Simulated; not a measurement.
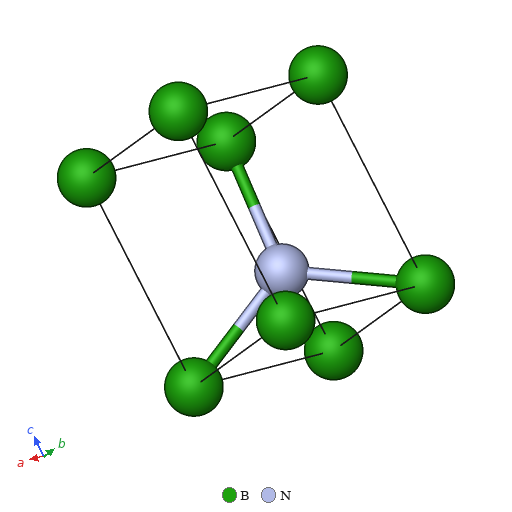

System: BN, space group R3m (No. 160). The picture shows the cell.

The given structure:
```yaml
crystal:
  lattice:
    - [1.25112, 0.72234, 3.37293]
    - [-1.25112, 0.72234, 3.37293]
    - [0.00000, -1.44467, 3.37293]
  atoms:
    - { symbol: B, position: [0.99967, 0.99967, 0.99967] }
    - { symbol: N, position: [0.33276, 0.33276, 0.33276] }
```

Computed with an electronic-structure code: one atom of a crystal moved over a plane, all else fixed, by plane-wave density functional theory with PAW datasets, free energies less that of the undisturbed cell. Level: LDA, no spin polarisation.

```
       setting                              value
   wave cutoff                             420 eV
        k mesh                           12×12×12
   occupations                           Gaussian
smearing width                            0.05 eV
       k shift             (0, 0, 0) (mesh steps)
         start                           as given
    moved atom                                  1
   direction 1  (1, 0, 0) (Cartesian unit vector)
   direction 2  (0, 0, 1) (Cartesian unit vector)
```

What does the calculation give for the map of the energy change over displacement d2 and displacement d1? The grid: displacement d2 −0.2, −0.1, 0, 0.1, 0.2 Å; displacement d1 −0.2, −0.1, 0, 0.1, 0.2 Å.

At the origin the energy is lower than all eight neighbouring grid points, so a minimum lies at or close to the given structure. The energy change is least, 0.00 eV/cell, at displacement d2 of 0 Å and displacement d1 of 0 Å, and largest, 1.03 eV/cell, at displacement d2 of −0.2 Å and displacement d1 of −0.2 Å (and at equivalent points). Near the origin the softest direction lies along displacement d2; the curvature across the valley is 3.1 times that along it.

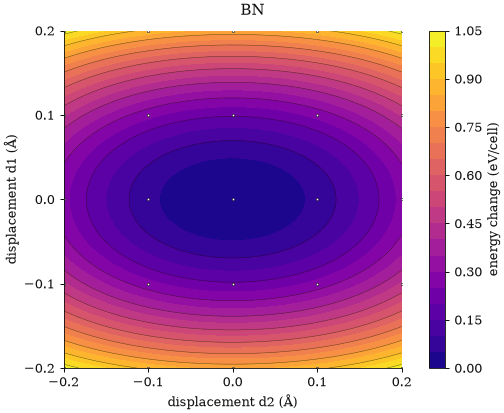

Caveats: reference crystal is not relaxed.

Timing: 15 of the runs behind this (LDA single point; inputs of 2 atoms) took 4.5 to 35 s of wall time each (median 21 s), on one thread of Intel Xeon at 2.5 GHz (Skylake/Cascade Lake). Launch command: `dft run input.yaml --threads 1 --pin off --max-ram 2560MiB --backend cpu --events-out ev --progress --plain --runs-dir out`. The hosts were shared, so the times are rough. The program was a development build.
